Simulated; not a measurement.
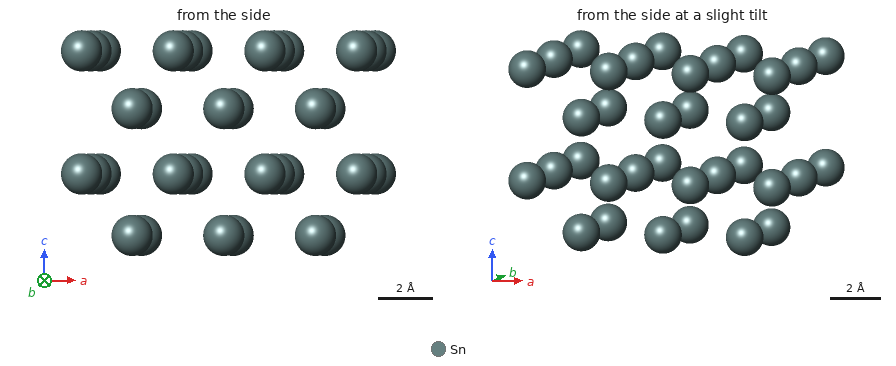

A spheres-only picture of a periodic slab, seen from the side and from the side at a slight tilt. The surface normal points up in side views; the vacuum is left out. 3×2 cells are drawn in the plane, with atoms at the edges repeated.

The cell holds 4 Sn. The slab was cut from bulk Sn (I4/mmm).

> How far does the slab extend along the normal?

About 7 Å from the lowest to the highest atom.

> Write the layer sequence, upper face first.

Four planes: Sn / Sn / Sn / Sn.

> Name the surface by its Miller indices.

(1 1 0).

Results below were computed with DFT PBEsol, scalar-relativistic, plane waves, PAW; the settings were an energy cutoff of 420 eV, k-point mesh 9×9×1, Gaussian smearing of 0.1 eV, no spin polarisation.

> Predict the work functions of both surfaces.

4.20 eV at the top and 4.15 eV at the bottom.

It goes back to a structure as deposited in the Crystallography Open Database, from which, or from its relaxed cell, a slab was cut. The atoms were relaxed in a fixed cell with DFT PBEsol, scalar-relativistic, plane waves, PAW, but for two held in place.

A run of the PBEsol relaxation behind this (4 atoms in its input) took 35 s of wall time on 2 threads of Intel Xeon Platinum 8488C (Sapphire Rapids), with a peak memory of 0.62 GiB. The host was shared, so the time is rough. The program was a development build.
